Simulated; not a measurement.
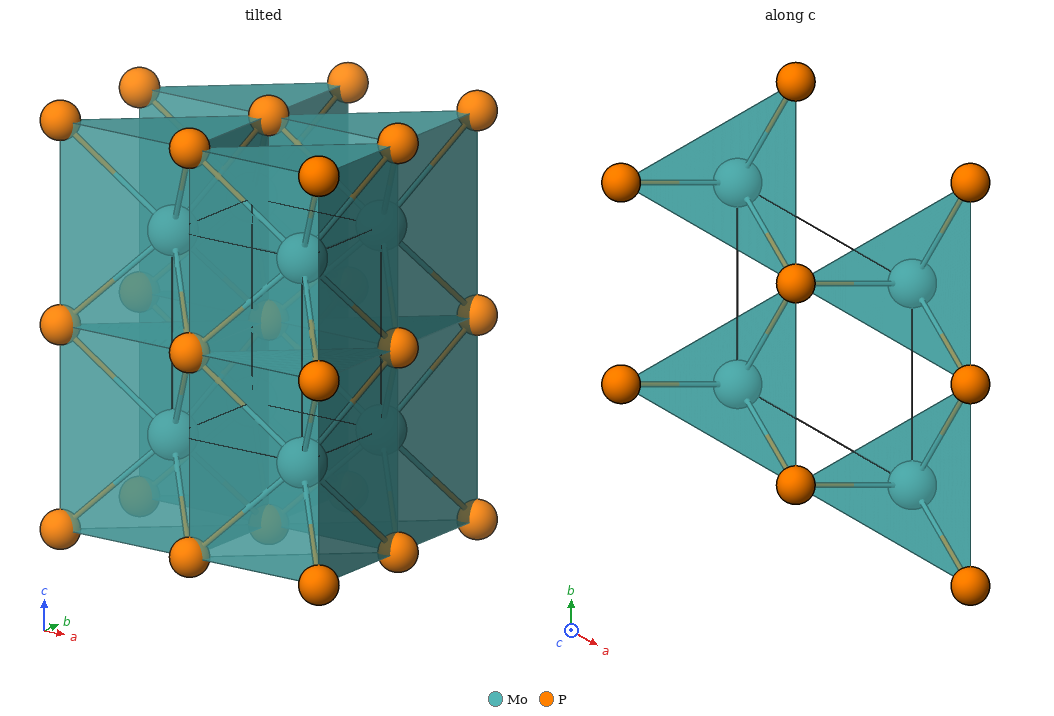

A polyhedral rendering, viewed slightly off an axis and along the c axis. The parallelepiped is the conventional unit cell. Some atoms of the next cells are drawn as well.

MoP, space group P-6m2 (No. 187), a = 3.24 Å, b = 3.24 Å, c = 3.20 Å, α = 90.00°, β = 90.00°, γ = 120.00°.

Level of theory and settings: unnamed code, DFT LDA, scalar-relativistic, plane waves, PAW, 420 eV cutoff, an 18×18×14 mesh of k-points, Gaussian smearing of 0.1 eV, no spin polarisation.

Question: Is the electronic structure metallic or gapped?

Answer: No gap: in this calculation bands cross the Fermi level.

Question: Which way would the volume go on relaxing?

Answer: The computed pressure is -9.7 GPa (stretched: it would shrink). The stress isn't hydrostatic: its largest component is 10.7 GPa in size.

The structure was taken from a structure as deposited in the Crystallography Open Database. Earlier steps of the study may have refined or changed the cell and positions. A calculation with the program used it as input.

At this level of theory the cell isn't at rest (stretched, at -10 GPa), so its distances can differ from those at equilibrium, the more so the softer the solid.

Timing: the LDA single point behind this (2 atoms in its input) took 54 s on one thread of Arm Neoverse V1, with a peak memory of 0.47 GiB. Launch command: `dft run input.yaml --threads 1 --pin off --max-ram 2560MiB --backend cpu --events-out ev --progress --plain --runs-dir out`. The host was shared with other jobs. The program was a development build.
